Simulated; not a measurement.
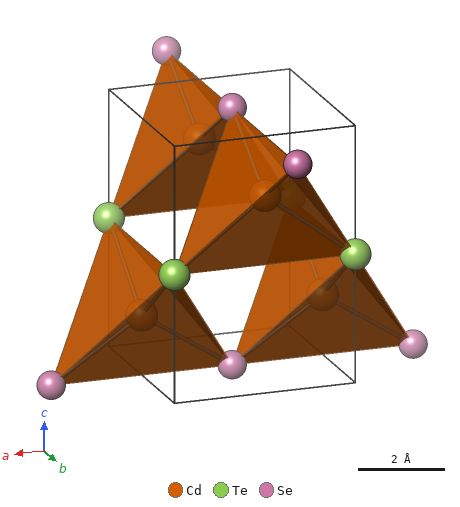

Reference structure: solid Cd2TeSe (built on the database structure type) at its r2SCAN-relaxed geometry. A polyhedral model of the cell of the calculation, seen from a free direction.

Computed with an electronic-structure code, DFT, HSE06, plane waves, PAW. (plane-wave cutoff 420 eV; k-point mesh 4 × 4 × 4; occupations fixed; no spin polarisation)

Change: All lengths are scaled by +3.7 % (volume +11.6 %). The atoms were relaxed with r2SCAN under that strain, and this is a single point on that geometry.

**What does the calculation give for the changed structure?**

Some distances before and after: Cd–Se 2.685 → 2.789 Å, Cd–Te 2.815 → 2.915 Å. The space group stays P-4m2 (No. 115). Energy change: +44.6 meV per atom. The pressure goes from 0.2 to −3.7 GPa. The largest forces, 0.022 eV/Å, act on 2 Cd atoms of the calculation's cell.

Drawn alike, the variant:

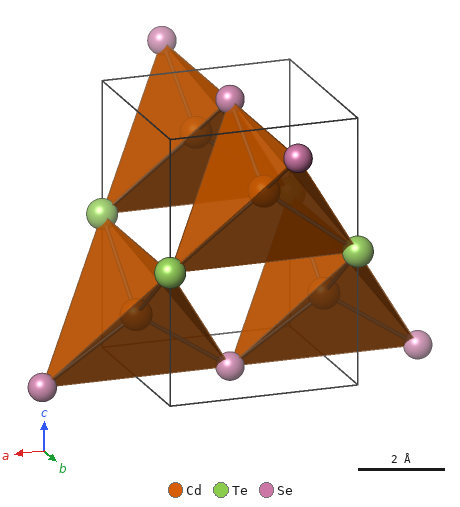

Timing: of two timed runs behind this (HSE06 single point; inputs of 4 atoms), the shorter took 2 min of wall time and the longer 2.1 min, on 4 threads of Intel Xeon Platinum 8259CL (Skylake/Cascade Lake). The hosts were shared, so the times are rough. The program was a development build.
